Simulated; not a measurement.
**A series of single points on KCl**

System: KCl (P-1, 4 atoms in the cell).
Method: DFT PBE, scalar-relativistic, plane waves, PAW, no spin polarisation.

The 6 runs differ only in the geometry, by a strain of the cell at fixed fractional positions. Against run 4, the strain is εxx = −0.5 η, εyy = −0.5 η and εzz = η. The structure derives from an entry of the Crystallography Open Database.

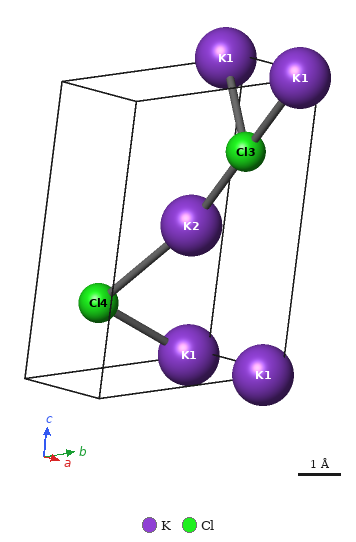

Figure 1. The structure of run 4 (ball-and-stick view of the cell of the calculation, set on other vectors, seen slightly off an axis; atoms are numbered from 1 in the order of the input).

**Input of run 4**
```yaml
crystal:
  lattice:
    - [0.0, -3.1897839381, -3.1897839381]
    - [-3.1897839381, 0.0, -3.1897839381]
    - [3.1897839381, 3.1897839381, -6.3795678762]
  atoms:
    - { symbol: K, position: [-0.0940348669, 0.1212228875, 0.0] }
    - { symbol: K, position: [0.5940348669, 0.3787771125, 0.5] }
    - { symbol: Cl, position: [0.75, 0.75, 0.75] }
    - { symbol: Cl, position: [0.25, 0.25, 0.25] }
basis:
  ecutwfc: 420
kpoints:
  mp_grid: { grid: [6, 6, 6] }
hamiltonian:
  xc: pbe
  pseudopotentials: { kind: paw }
scf:
  occupations: { method: gaussian, width: 0.05 }
output:
  forces: true
  stress: true
  eigenvalues: true
```

Command:
```bash
dft run input.yaml --threads 1 --pin off --max-ram 2048MiB --backend cpu --events-out ev --progress --plain --runs-dir out
```

Lattice vectors (Å) and fractional positions of run 4:
```
   0.000000   -3.189784   -3.189784
  -3.189784    0.000000   -3.189784
   3.189784    3.189784   -6.379568
K  -0.094035  0.121223 -0.000000
K   0.594035  0.378777  0.500000
Cl  0.750000  0.750000  0.750000
Cl  0.250000  0.250000  0.250000
```

Run 2 differs from it as follows:
```diff
-    - [0.0, -3.1897839381, -3.1897839381]
-    - [-3.1897839381, 0.0, -3.1897839381]
-    - [3.1897839381, 3.1897839381, -6.3795678762]
+    - [0.0, -3.2642653931, -3.0408210282]
+    - [-3.2642653931, 0.0, -3.0408210282]
+    - [3.2642653931, 3.2642653931, -6.0816420564]
```

**Results, with one run withheld**

```tsv
run	strain parameter η (%)	free energy per atom, from the lowest run given (meV)	pressure (GPa)	gap on the mesh (eV)
1	−7.0000	4.38	1.69	5.05
2	−4.6700	?	?	?
3	−2.3300	0.00	1.45	5.05
4	0.0000	7.86	1.55	5.03
5	2.3300	21.26	1.78	5.02
6	7.0000	63.46	2.60	4.99
```

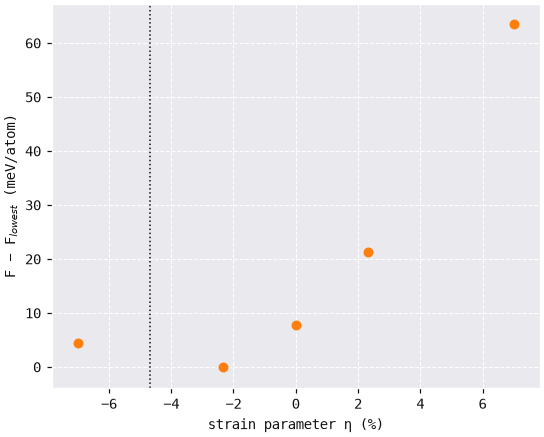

Figure 2. Free energy per atom of the runs given; the dotted line marks run 2.

What should run 2 give?

A cubic polynomial in the coordinate, fitted to the 5 runs given, misses them by at most 0.08 meV per atom. With x = η − 0.0000, it reads F = 7.7796 + 4.6049 x + 0.53338 x² − 0.0078546 x³ (meV per atom). At run 2 it gives −1.29 meV per atom, and the run itself gives −1.56. The fit has its minimum at η = −3.9688 %. The gap on the mesh lies between 4.99 eV (run 6) and 5.05 eV (run 2); run 2 has 5.05 eV. These are gaps of this functional on this mesh, which can miss the band edges; they aren't the measured gap.

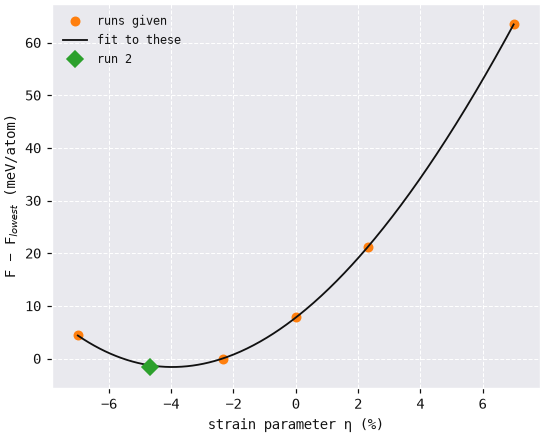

Figure 3. The fit and the withheld run.

**Output, shortened to warnings, some set-up lines, iterations and results (run 2)**
```
Basis set: ecut = 420 eV, 2537 PW (Γ), exchange–correlation on 60×60×108 points (8 copies of the dense FFT grid, shifted against one another)
Symmetry: 2 space group operations
k-points: 112 of 216
Initial density: superposition of atomic densities (neutral atoms: chi_scale 0, normalization atom), corrected by the library's trained network
[...]
SCF iter   1: F=—  HF=-5242.167575 eV  |F-HF|=—  |Δ(HF+E_count)|=         —  Δρ=2.76e-4  dr2=9.54e-5  ethr=1.77e-3  ⟨swp⟩=7.7  Hψ=12753  notcnv=0
SCF iter   2: F=—  HF=-5242.165887 eV  |F-HF|=—  |Δ(HF+E_count)|=   1.69e-3  Δρ=1.78e-4  dr2=5.87e-5  ethr=2.98e-7  ⟨swp⟩=2.7  Hψ=5439  notcnv=0
SCF iter   3: F=—  HF=-5242.165885 eV  |F-HF|=—  |Δ(HF+E_count)|=   1.90e-6  Δρ=5.96e-5  dr2=4.29e-6  ethr=1.83e-7  ⟨swp⟩=2.7  Hψ=3854  notcnv=0
SCF iter   4: F=—  HF=-5242.165889 eV  |F-HF|=—  |Δ(HF+E_count)|=   4.03e-6  Δρ=2.09e-5  dr2=7.25e-7  ethr=1.34e-8  ⟨swp⟩=3.0  Hψ=4130  notcnv=0
SCF iter   5: F=—  HF=-5242.165890 eV  |F-HF|=—  |Δ(HF+E_count)|=   7.98e-7  Δρ=1.32e-5  dr2=2.04e-7  ethr=2.27e-9  ⟨swp⟩=3.0  Hψ=3806  notcnv=0
SCF iter   6: F=-5242.165889 eV  HF=-5242.165889 eV  |F-HF|=2.15e-8  |Δ(HF+E_count)|=   2.64e-8  Δρ=4.90e-6  dr2=2.86e-8  ethr=3.13e-10  ⟨swp⟩=5.5  Hψ=8854  notcnv=0
SCF 1 converged in 6 iterations: F = -5242.165889 eV  dr2 = 2.86e-8
SCF converged after 6 iterations
Free energy (F): -5242.165889 eV
Harris-Foulkes:  -5242.165889 eV  (|F-HF|=2.15e-8)
Internal energy: -5242.165889 eV  (E = F + TS)
E sigma→0 (E₀):  -5242.165889 eV
Fermi energy:    3.107091 eV
--- Per-component energies (eV) ---
  E_band       = -272.033649
  E_kinetic    = 833.406517
  E_local      = -1740.960925  (includes V_loc(G=0)·N_el)
  E_nonlocal   = 82.261455
  E_hartree    = 590.724453
  E_xc         = -486.735662
  E_vxc        = -576.567482  (∫ρ·V_xc dr)
  E_paw        = -2882.432562  (= ΣΔE_a)
  E_vpaw       = -51.624262  (= ΣTr[D̂ρ^β])
  E_aug_tail   = 0.000173  (compensation charges beyond the density's cutoff)
  E_ewald      = -1638.429339
  E_smearing   = -0.000000  (= −TS)
  E_closure    = 0.000000  (closes the sum)
  Σ components = -5242.165889   (vs F -5242.165889, Δ=0.00e0)
--- Forces (eV/Å), atoms counted from 1 ---
  atom   1  K      0.43058184    -0.25763194     0.15291232
  atom   2  K     -0.43058184     0.25763194    -0.15291232
  atom   3  Cl     0.00000000     0.00000000     0.00000000
  atom   4  Cl     0.00000000     0.00000000     0.00000000
  max |Σ_I F_I| component: 0.00e0 eV/Å
--- Stress (GPa, compression-positive) ---
        1.950878       0.610884      -0.335961
        0.610884       0.826040       0.016951
       -0.335961       0.016951       1.690541
  P = ⅓ Tr σ = 1.4892 GPa (14.892 kbar)
```

Timing: 6 timed runs behind this (PBE single point; inputs of 4 atoms) took 27 to 32 s of wall time each (median 28 s), on one thread of Arm Neoverse N1. The hosts were shared, so the times are rough. The program was a development build.
